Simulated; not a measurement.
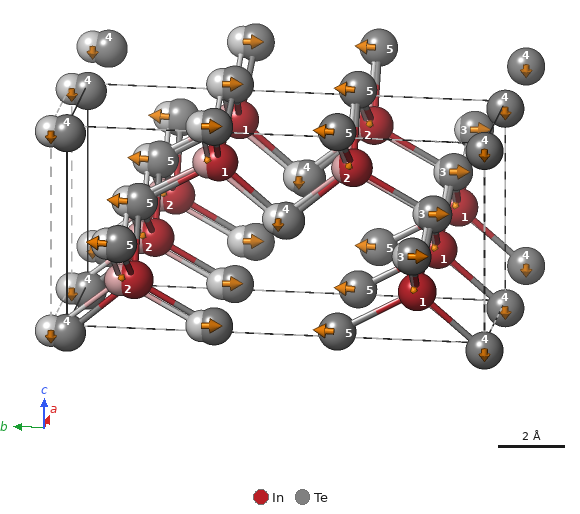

Crystalline In$_{2}$Te$_{3}$ (built on the database structure type) at its r2SCAN-relaxed geometry, drawn pale, and a changed version of it, drawn solid. The orange arrows show how the atoms are displaced (without the part that the change of the cell carries along), magnified 10 times. A ball-and-stick model of the conventional cell (2 times the calculation's cell), repeated 2 × 1 × 1 with one cell outlined, seen from a free direction. Lengths and directions refer to the drawn axes.

The calculation used DFT, r2SCAN, plane waves, PAW. Settings: plane-wave cutoff 500 eV; k-point mesh 8 × 8 × 8; occupations fixed; no spin polarisation.

### Describe the change and its computed effect.

The cell is strained by −3.7 % along b and none across it (volume −3.7 %). The atoms were relaxed with r2SCAN under that strain, and this is a single point on that geometry. The energy rises by 7.8 meV per atom. The pressure goes from 0.0 to 0.9 GPa. The principal stresses (compression positive) are 2.0 GPa along b, 0.6 GPa along c, 0.2 GPa along a. The forces stay under 0.01 eV/Å. The band gap goes from 0.56 to 0.58 eV. Among the bonded contacts that change: In–Te 2.838 → 2.813 Å, In–Te 2.738 → 2.725 Å, In–Te 2.862 → 2.855 Å. The space group stays Imm2 (No. 44).

Time and hardware: two timed runs behind this (r2SCAN single point; inputs of 5 atoms) took 18 s of wall time each, on 4 threads of Intel Xeon 6975P-C (Granite Rapids). Launch command: `dft run input.yaml --threads 4 --pin off --max-ram 4608MiB --backend cpu --events-out ev --progress --plain --runs-dir out`. The hosts were shared, so the times are rough. The program was a development build.
